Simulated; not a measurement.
Read the following structure.

Space group Fd-3m:1 (No. 227). a = 5.354 Å, b = 5.354 Å, c = 5.354 Å, α = 90.00°, β = 90.00°, γ = 90.00°
| atom | site | symmetry | x | y | z |
| --- | --- | --- | --- | --- | --- |
| Ge | 8a | -43m | 0.0000 | 0.0000 | 0.0000 |

Say what kind of structure these coordinates give.

Answer. The element is germanium. It is face-centred cubic, space group Fd-3m (No. 227). The prototype is diamond. The cell holds eight atoms. Ge bonds to four Ge in a tetrahedral arrangement at 2.32 Å. The bonds build a three-dimensional framework.

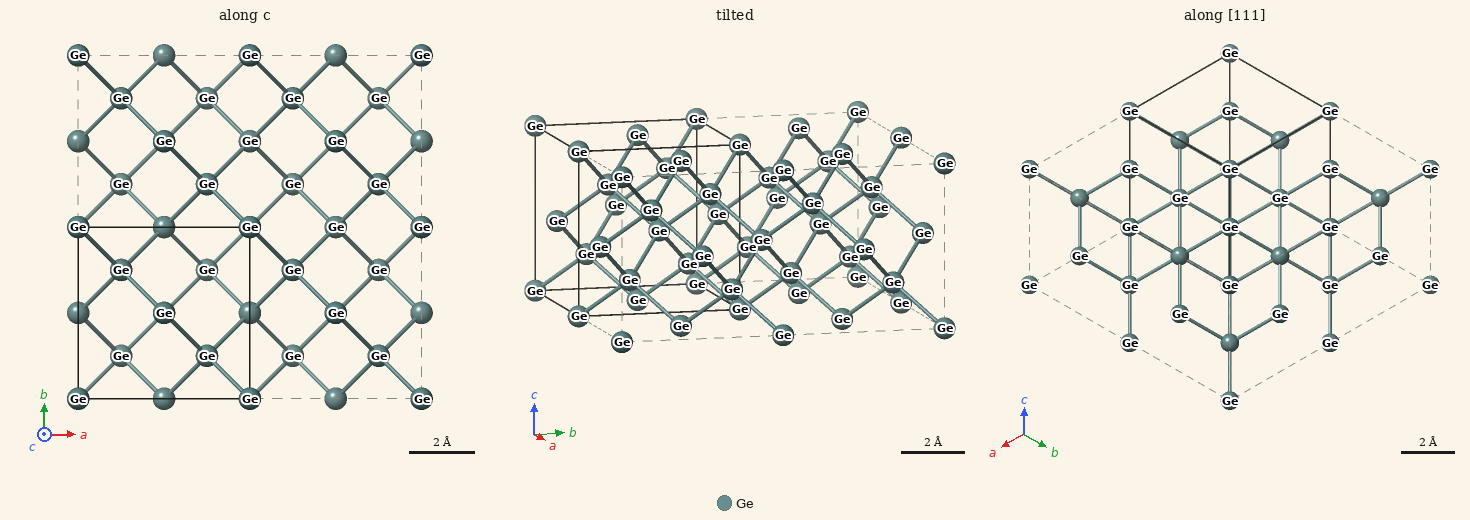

View along the c axis, slightly off an axis and along [111], drawn as a ball-and-stick model. A block of 2×2×1 cells is shown, with one conventional unit cell in solid outline.

Starting structure: a measured structure from the Crystallography Open Database. The cell was then strained or its atoms displaced on purpose. It went into a calculation with the program.

The PBE phonon run behind this needed 3.8 min of wall time on one thread of Arm Neoverse V2, with a peak memory of 1.7 GiB. The host was shared, so the time is rough. The program was a development build.
